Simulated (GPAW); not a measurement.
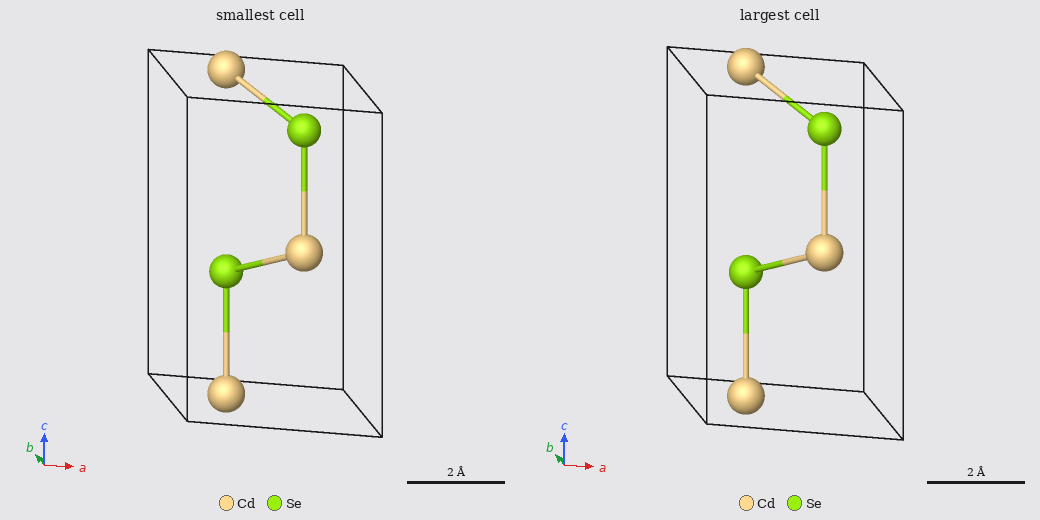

CdSe, wurtzite, space group P6₃mc (No. 186), relaxed (cell and atoms, zero pressure) with five choices of dispersion term on top of PBEsol; the smallest and the largest of the relaxed conventional cells are drawn to one scale (sticks follow a distance rule). The start was a structure as deposited in the Crystallography Open Database.

Alike in all runs: GPAW 26.7.0; functional PBEsol; potentials PAW data sets generated in the run's folder for this functional; cutoff 600 eV; k mesh 5 × 5 × 3 on the run's cell of 4 atoms; occupations fermi-dirac, width 0.05 eV; no spin polarisation; no spin-orbit coupling.

```tsv
level	volume (Å³/atom)	a (Å)	c (Å)	gap (eV)
D3(BJ)-ATM	27.27	4.264	6.927	0.60
D3(BJ)	?	?	?	?
D3	27.12	4.261	6.899	0.62
none	28.01	4.298	7.003	0.54
D4	27.48	4.275	6.945	0.59
```

**Fill in the row of D3(BJ).**

Volume 27.16 Å³/atom; a 4.259 Å; c 6.917 Å; gap 0.61 eV. That is between D3 and D3(BJ)-ATM in volume.

**Order the levels by the relaxed volume, smallest first.**

D3 (27.12 Å³/atom), D3(BJ) (27.16 Å³/atom), D3(BJ)-ATM (27.27 Å³/atom), D4 (27.48 Å³/atom), none (28.01 Å³/atom). Rows within a few tenths of a per cent can't be told apart.

Gaps are the least found on the k-mesh, which misses some points of high symmetry; where the band edges lie there, the true gap is smaller, at times by an eV.

Caveat: later steps reuse the first step's grids.

Timing: 5 timed runs behind this (inputs of 4 atoms) took 93 s to 2.1 min of wall time each (median 1.8 min), on one thread of Intel Xeon 6975P-C (Granite Rapids). Of these: PBEsol+D3 cell relaxation, 93 s; PBEsol+D3(BJ) cell relaxation, 1.8 min; PBEsol+D4 cell relaxation, 1.9 min; PBEsol cell relaxation, 2.1 min. Each time covers all that its run computed. The hosts were shared, so the times are rough.
